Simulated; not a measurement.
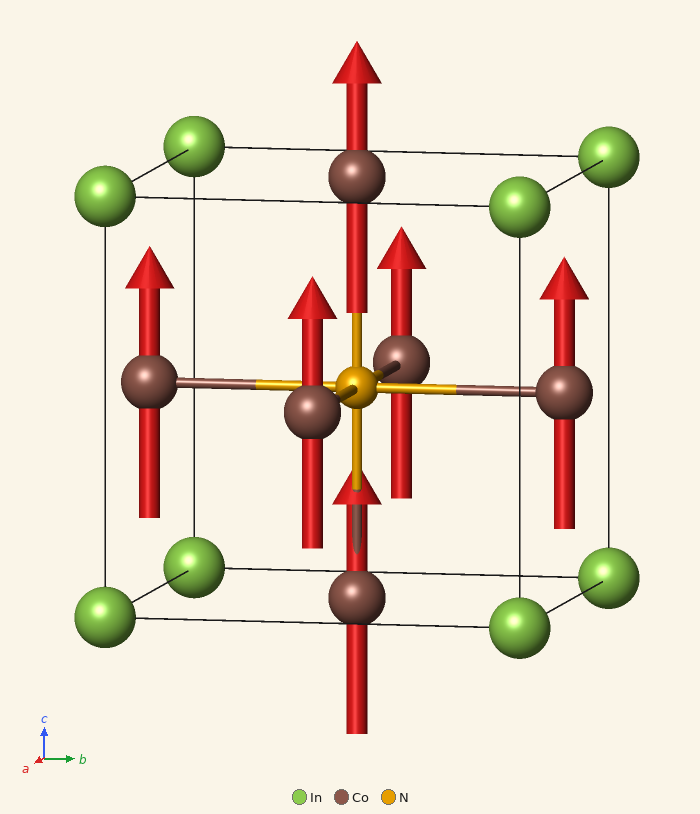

Shown here is a ball-and-stick view of the crystal, taken slightly off an axis. The lines enclose the simulation cell; boundary atoms appear with their images. Arrows are the site magnetic moments above 0.25 μB (those induced on non-metal atoms are left out); longer means larger, and red and blue are up and down (without spin-orbit coupling the axis itself is arbitrary).

This is the state reached for InCo3N. Level of theory and settings: DFT PBE, scalar-relativistic, plane waves, PAW, a cutoff energy of 420 eV, 10×10×10 k-points, Gaussian smearing of 0.1 eV, collinear spins.

### Name the magnetic order and give the moments.

Ferromagnetic (within this cell). Site moments: 3 Co +0.9 μB. The net spin moment of the whole cell is 2.9 μB.

The initial geometry was a structure listed in the Materials Project. A relaxation with DFT PBE, scalar-relativistic, plane waves, PAW gave the geometry drawn.

Timing: the PBE cell relaxation behind this (5 atoms in its input) needed 2.7 min on one thread of Arm Neoverse V1, with a peak memory of 0.52 GiB. The host was shared, and the program was a development build.
